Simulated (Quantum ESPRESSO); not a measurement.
## Energy of MnO₂ along an even scaling of the cell

System: MnO₂ (R-3m, 3 atoms in the cell).
Method: Kohn-Sham DFT of a periodic cell, LDA, GBRV 1.5 LDA, spin-polarised (Quantum ESPRESSO 7.5).

The 7 runs differ only in the geometry, by an even scaling of the cell at fixed fractional positions. The structure derives from a Materials Project entry.

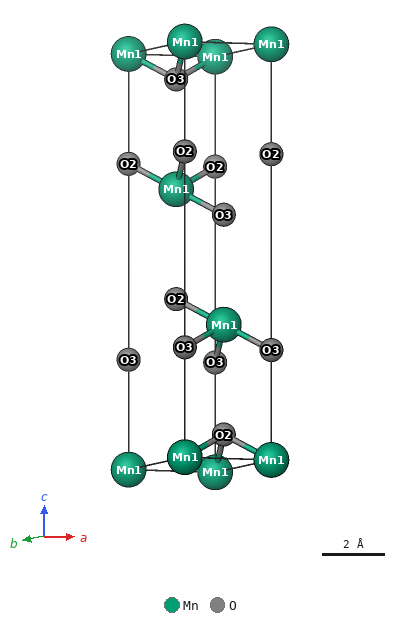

Figure 1. The structure of run 4 (ball-and-stick view of the cell 3 times as large as that of the calculation, set on its symmetry axes, seen at an oblique angle; atoms are numbered from 1 in the order of the input). An atom can appear more than once, as a periodic image.

### Input of run 4
```
&CONTROL
  calculation = 'scf'
  prefix = 'pwscf'
  outdir = './tmp'
  pseudo_dir = './pseudo'
  tprnfor = .true.
  tstress = .true.
  disk_io = 'nowf'
/
&SYSTEM
  ibrav = 0
  nat = 3
  ntyp = 2
  ecutwfc = 45
  ecutrho = 360
  nbnd = 24
  occupations = 'smearing'
  smearing = 'fd'
  degauss = 0.00367493
  nspin = 2
  starting_magnetization(1) = 0.2667
  starting_magnetization(2) = 0
/
&ELECTRONS
  conv_thr = 6d-10
  electron_maxstep = 120
  mixing_beta = 0.3
/
ATOMIC_SPECIES
Mn    54.9380 mn_lda_v1.5.uspp.F.UPF
O     15.9990 o_lda_v1.2.uspp.F.UPF
CELL_PARAMETERS angstrom
   1.4284348394    0.8247072390    4.5839315268
  -1.4284348394    0.8247072390    4.5839315268
   0.0000000000   -1.6494144781    4.5839315268
ATOMIC_POSITIONS crystal
Mn     0.0000000000    0.0000000000    0.0000000000
O      0.7356355100    0.7356355100    0.7356355100
O      0.2643644900    0.2643644900    0.2643644900
K_POINTS automatic
11 11 11 0 0 0
```

Command:
```bash
OMP_NUM_THREADS=1 mpirun -n 2 pw.x -nk 2 -in pw.in > pw.out
```

Lattice vectors (Å) and fractional positions of run 4:
```
   1.428435    0.824707    4.583932
  -1.428435    0.824707    4.583932
   0.000000   -1.649414    4.583932
Mn  0.000000  0.000000  0.000000
O   0.735636  0.735636  0.735636
O   0.264364  0.264364  0.264364
```

Run 5 differs from it as follows:
```diff
-   1.4284348394    0.8247072390    4.5839315268
-  -1.4284348394    0.8247072390    4.5839315268
-   0.0000000000   -1.6494144781    4.5839315268
+   1.4378949485    0.8301690355    4.6142895739
+  -1.4378949485    0.8301690355    4.6142895739
+   0.0000000000   -1.6603380711    4.6142895739
```

### Results, with one run withheld

```csv
run,volume per atom (Å³),"free energy per atom, from the lowest run given (meV)",pressure (GPa),gap on the mesh (eV)
1,10.152,4.46,5.54,0.23
2,10.368,0.00,0.49,0.31
3,10.584,2.00,−3.99,0.39
4,10.800,9.72,−8.00,0.46
5,11.016,?,?,?
6,11.232,39.97,−14.76,0.60
7,11.448,61.42,−17.56,0.67
```

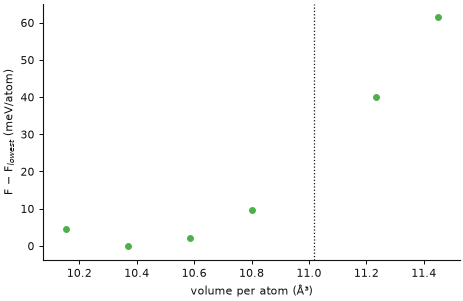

Figure 2. Free energy per atom of the runs given; the dotted line marks run 5.

Estimate the energy of run 5 from the others.

A cubic polynomial in V^(−2/3) (the Birch–Murnaghan form), fitted to the 6 runs given, misses them by at most 0.01 meV per atom. With x = V^(−2/3) − 0.20533 Å⁻², it reads F = 7.3675 − 3321 x + 3.672e+05 x² + 5.2879e+05 x³ (meV per atom). At run 5 it gives 22.57 meV per atom, and the run itself gives 22.57. The slope of the fit gives a pressure −dF/dV of −11.28 GPa there, and the run prints −11.57 GPa. The two needn't agree exactly: the fit is approximate, and the printed stress carries an error of its own. The fit has its minimum at 10.406 Å³ per atom, where V d²F/dV² gives 226 GPa. Cell shape and fractional positions are held, so this is the stiffness under even scaling; the relaxed bulk modulus wasn't computed and can be far lower in a crystal of layers, chains or molecules like this one. The gap on the mesh goes, without turning, from 0.23 eV in run 1 to 0.67 eV in run 7; run 5 has 0.53 eV. These are gaps of this functional on this mesh, which can miss the band edges; they aren't the measured gap.

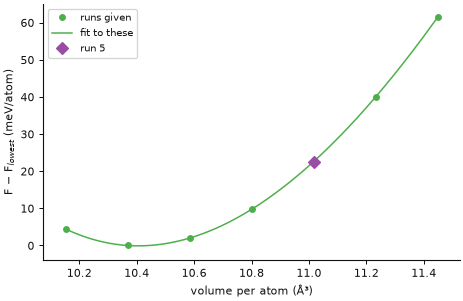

Figure 3. The fit and the withheld run.

### Some lines of the output (run 5)
```
[...]
     total energy              =    -275.81725324 Ry
     total energy              =    -275.81799213 Ry
     total energy              =    -275.81837467 Ry
     total energy              =    -275.81838541 Ry
     total energy              =    -275.81838066 Ry
     total energy              =    -275.81838353 Ry
     total energy              =    -275.81838337 Ry
     total energy              =    -275.81838338 Ry
     total energy              =    -275.81838340 Ry
     the Fermi energy is     7.6506 ev
!    total energy              =    -275.81838340 Ry
     The total energy is F=E-TS. E is the sum of the following terms:
     Computing stress (Cartesian axis) and pressure
          total   stress  (Ry/bohr**3)                   (kbar)     P=     -115.70
```

Notes: Semilocal DFT without U tends to delocalise the d electrons of such compounds and to underestimate the gap.

Timing: 7 timed runs behind this (LDA single point; inputs of 3 atoms) took 2.3 to 3.4 min of wall time each (median 2.5 min), on 2 MPI ranks of Arm Neoverse V2. The hosts were shared, so the times are rough.
